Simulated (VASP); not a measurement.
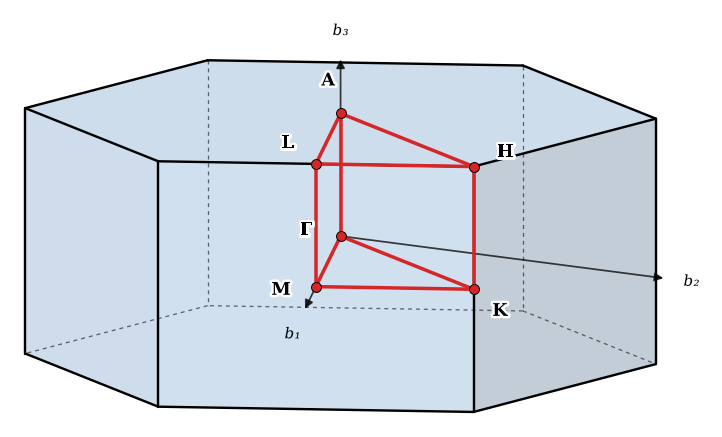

Crystal: TiSe2, the end point of a relaxation with VASP Kohn-Sham DFT of a periodic cell, PBE, VASP PAW PBE potentials, minimal in VASP. The first Brillouin zone and its special points. The drawing is computed from the coordinates (standard cell, symmetry found to 0.002 Å).

Space group P-3m1, No. 164; a = 3.530 Å, b = 3.530 Å, c = 6.714 Å, α = 90.00°, β = 90.00°, γ = 120.00°.

Labels and path follow the convention of Hinuma et al. (2017), as computed by seekpath; the arrows show the directions of the reciprocal primitive vectors b₁, b₂, b₃, in which coordinates are given; lengths include the factor 2π.

Question: List the special points with their coordinates and distances from Γ.

Answer:
| point | k₁ | k₂ | k₃ | length of k (1/Å) |
| --- | --- | --- | --- | --- |
| Γ | 0 | 0 | 0 | 0.000 |
| A | 0 | 0 | 1/2 | 0.468 |
| K | 1/3 | 1/3 | 0 | 1.187 |
| H | 1/3 | 1/3 | 1/2 | 1.276 |
| M | 1/2 | 0 | 0 | 1.028 |
| L | 1/2 | 0 | 1/2 | 1.129 |

Question: What is the zone's volume?

Answer: (2π)³ over the primitive cell's volume of 72.45 Å³: 3.42 Å⁻³.

Time and hardware: the PBE cell relaxation behind this (3 atoms in its input) took 9.2 min on one MPI rank of Intel Xeon Platinum 8375C (Ice Lake). Command: `mpirun -np 1 vasp_std > vasp.out`. The host was shared with other jobs.
